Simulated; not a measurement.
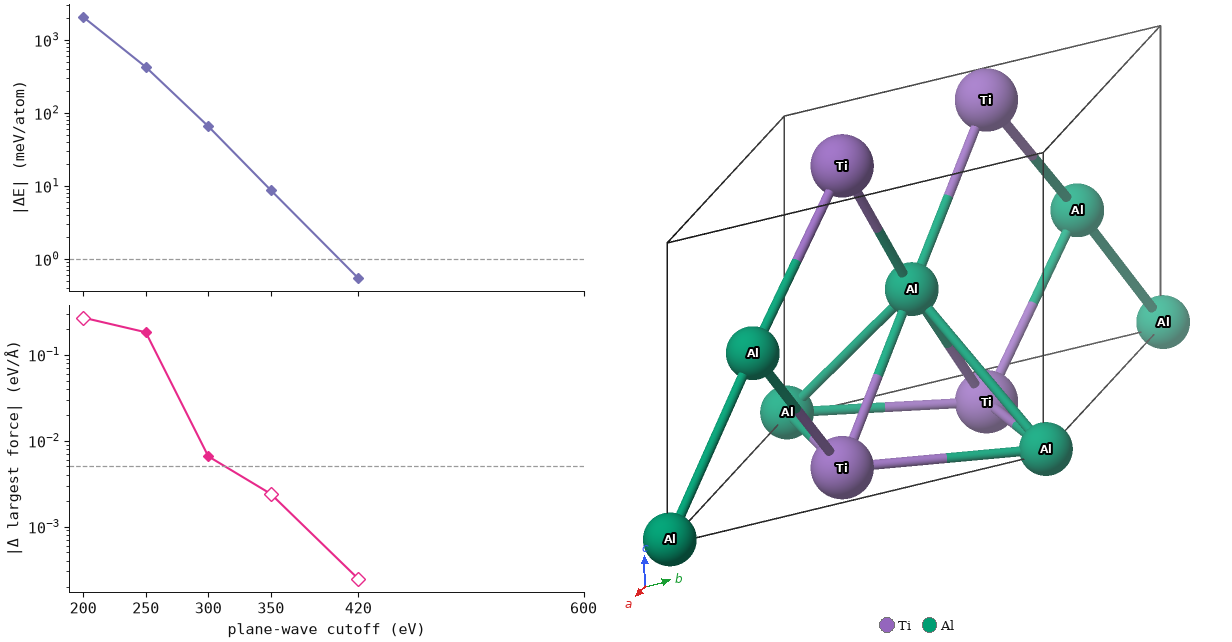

Beside the plot: the structure.

One cell, run at 6 values of the plane-wave cutoff (density cutoff scaled with it).
System: TiAl2 (P1, 6 atoms in the cell).
Method: DFT PBEsol, scalar-relativistic, plane waves, PAW; 8×8×8 k-mesh, Gaussian smearing of 0.1 eV.
ΔE is the free energy less its value at the largest setting, 600 eV.
Dashed lines or grey bands mark the tolerance: 1 meV/atom and 0.005 eV/Å.
On logarithmic panels, open markers lie below the reference value and filled ones above.
The atoms sit off their equilibrium sites.

> From which setting is the free energy converged to 1 meV/atom?

The free energy is within 1 meV/atom of the largest setting's value from 420 eV on. It is off by 2100 meV/atom at 200 eV, 65 meV/atom at 300 eV and 8.7 meV/atom at 350 eV (always above it). The smaller bases give higher energies, which fall towards the limit as the basis grows.

> And the largest force, to 0.005 eV/Å?

The largest force is within 0.005 eV/Å of the largest setting's value from 350 eV on. It is off by 0.27 eV/Å at 200 eV, 0.18 eV/Å at 250 eV and 0.0066 eV/Å at 300 eV.

Run times: 6 timed runs behind this (PBEsol single point; inputs of 6 atoms) took 13 to 39 s of wall time each (median 19 s), on one thread of Intel Xeon 6975P-C (Granite Rapids). The hosts were shared with other jobs. The program was a development build.
